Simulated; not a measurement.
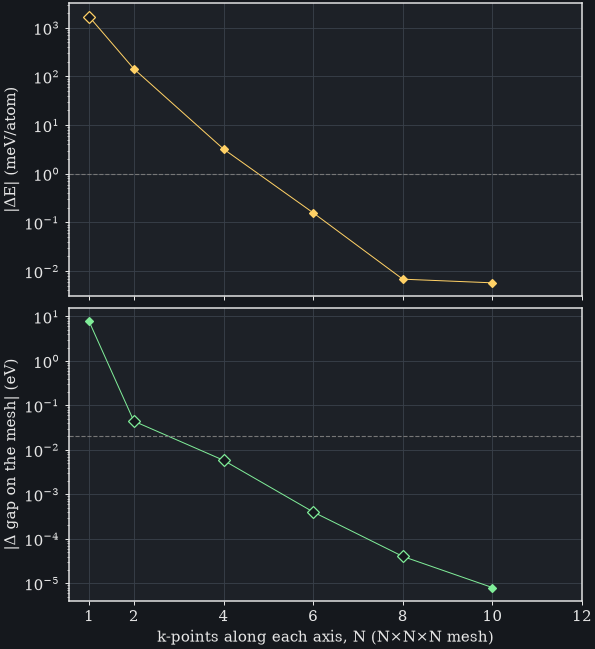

Convergence test: the k-point mesh is varied and all else is held.
TlF (Fmmm, 2 atoms in the cell); the program, DFT PBE, scalar-relativistic, plane waves, PAW; cutoff 420 eV, Gaussian smearing of 0.02 eV.
ΔE is the free energy less its value at the densest setting, 12×12×12.
Dashed lines or grey bands mark the tolerance: 1 meV/atom and 0.02 eV.
On logarithmic panels, open markers lie below the reference value and filled ones above.

What is enough for the free energy to 1 meV/atom?

The free energy is within 1 meV/atom of the densest setting's value from 6×6×6 on. It is off by 1700 meV/atom at 1×1×1, 140 meV/atom at 2×2×2 and 3.2 meV/atom at 4×4×4. The system has a gap, so the error falls steeply with the mesh.

How does the gap on the mesh behave (tolerance 0.02 eV)?

The gap on the mesh is within 0.02 eV of the densest setting's value from 4×4×4 on. It is off by 7.8 eV at 1×1×1 and 0.044 eV at 2×2×2.

Timing: 7 timed runs behind this (PBE single point; inputs of 2 atoms) took 0.24 to 1.7 s of wall time each (median 0.42 s), on 2 threads (processor not recorded). The program was a development build.
